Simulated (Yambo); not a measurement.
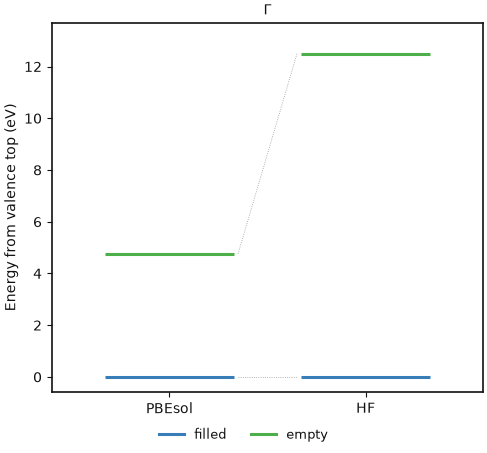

Levels at Γ in PBEsol and in HF, each set counted from its own valence top. Only the states that were corrected are drawn, so degenerate partners can be missing.

System: rocksalt LiBr, space group Fm-3m (No. 225), 2 atoms in the primitive cell; cubic a = 5.501 Å. Starting point: PBEsol, PseudoDojo 0.4.1 SR PBEsol standard, no spin polarisation, no spin-orbit coupling, 6×6×6 k mesh, 1007 eV cutoff, fixed occupations (Yambo 5.3.0). Many-body step: HF with cutoff of exchange and Vxc 74 Ry.

**By how much does the gap open?**

Over the k points that were corrected, the smallest gap goes from 4.76 eV in PBEsol (direct at Γ) to 12.50 eV in HF (direct at Γ), a change of +7.74 eV (+162 %).

| k point | PBEsol direct gap (eV) | HF direct gap (eV) |
| --- | --- | --- |
| Γ | 4.76 | 12.50 |

Hartree-Fock has no screening and overstates gaps by far. Spin-orbit coupling is left out, which matters for Br.

Cost: the Yambo run behind this (2 atoms in its input) took 0.95 s of wall time on one thread of Arm Neoverse V1. The host was shared, so the time is rough. The ground-state run before it isn't counted.
